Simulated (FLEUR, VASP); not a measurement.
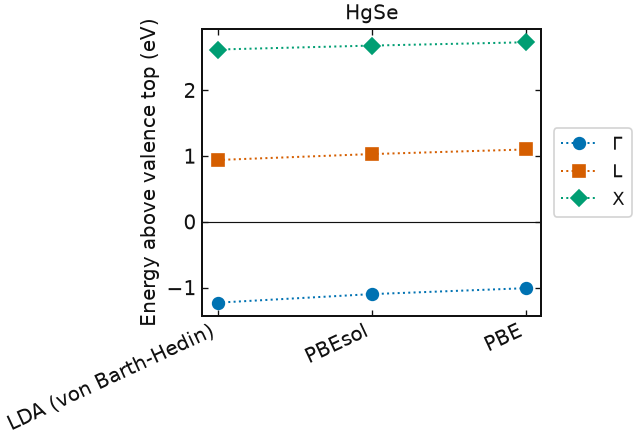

Lowest conduction level at each named k point, counted from the valence-band top at Γ, by several methods on one cell of zincblende HgSe, space group F-43m (No. 216), 2 atoms in the primitive cell; cubic a = 6.197 Å. All runs are without spin-orbit coupling and carry no moments. A negative value at Γ means that the s-like level, then filled, lies under the p-like triplet: the bands are inverted and there is no gap.

| method | program | Γ (eV) | L (eV) | X (eV) |
| --- | --- | --- | --- | --- |
| LDA (von Barth-Hedin) | FLEUR | −1.23 | 0.94 | 2.62 |
| PBEsol | FLEUR | −1.10 | 1.03 | 2.68 |
| PBE | FLEUR | −1.01 | 1.10 | 2.73 |

Estimate the HSE06 values. It was run as: HSE06, VASP PAW PBE potentials, release 64 (Hg, Se), 4×4×4 k mesh, 600 eV cutoff, Fermi-Dirac smearing of 0.05 eV (VASP 6.6.1).

HSE06 gives −0.28 eV at Γ, 1.94 eV at L and 3.62 eV at X, which is +0.73 eV from PBE at Γ.

How do the methods rank at Γ?

From low to high: LDA (von Barth-Hedin) −1.23, PBEsol −1.10, PBE −1.01, HSE06 −0.28 eV.

Settings. LDA (von Barth-Hedin): all-electron, 8×8×8 k mesh, Fermi-Dirac smearing of 0.05 eV (FLEUR). PBEsol: all-electron, 8×8×8 k mesh, Fermi-Dirac smearing of 0.05 eV (FLEUR MaX-R8.1 (later development tree)). PBE: all-electron, 8×8×8 k mesh, Fermi-Dirac smearing of 0.05 eV (FLEUR MaX-R8.1 (later development tree)).

These are four of the 13 methods that were run on this cell. The runs come from different programs and meshes, which adds differences of its own. Spin-orbit coupling is left out, which matters for Hg and Se. HSE06: the k mesh is coarse, so the values aren't converged, least of all with exact exchange. HSE06: the PAW data sets were made with another functional.

Wall times: PBE equation of state in FLEUR, 55 s on one thread; PBEsol equation of state in FLEUR, 2.6 min on one thread. Between them, the runs used one thread of various AMD EPYC, Arm Neoverse and Intel Xeon processors. Each time covers all that its run computed. The hosts were shared with other jobs.
